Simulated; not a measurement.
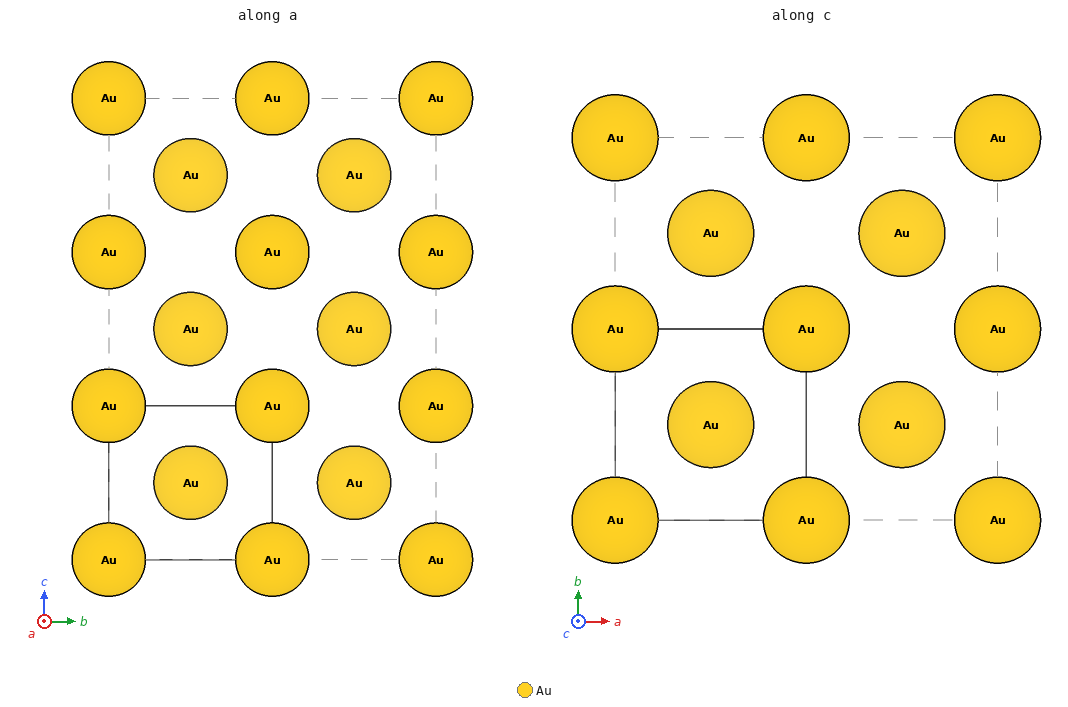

The crystal in a spheres-only representation, seen along the a axis and along the c axis. The solid frame is a single conventional unit cell within a 2×2×3 block.

Au, space group I4/mmm (No. 139), a = 3.31 Å, b = 3.31 Å, c = 3.12 Å, α = 90.00°, β = 90.00°, γ = 90.00°.

Method used: unnamed code, DFT r2SCAN, scalar-relativistic, plane waves, PAW. It ran with E_cut = 500 eV, k-points about 0.14 Å⁻¹ apart, Gaussian smearing of 0.15 eV, no spin polarisation.

### What does the calculation say: metal or gapped?

No gap: in this calculation bands cross the Fermi level.

### What pressure does the calculation give for this cell?

The computed pressure is 4.5 GPa (compressed: it would expand).

It derives from a structure listed in the Materials Project. The cell was then strained or its atoms displaced on purpose. The program was used for an electronic-structure calculation on it.

At this level of theory the cell isn't at rest (compressed, at 4 GPa), so its distances can differ from those at equilibrium, the more so the softer the solid.

Timing: the r2SCAN single point behind this needed 40 s of wall time on one thread of Intel Xeon at 2.5 GHz (Skylake/Cascade Lake), with a peak memory of 0.51 GiB. The command was `dft run input.yaml --threads 1 --pin off --max-ram 2560MiB --backend cpu --events-out ev --progress --plain --runs-dir out`. The host was shared, and the program was a development build.
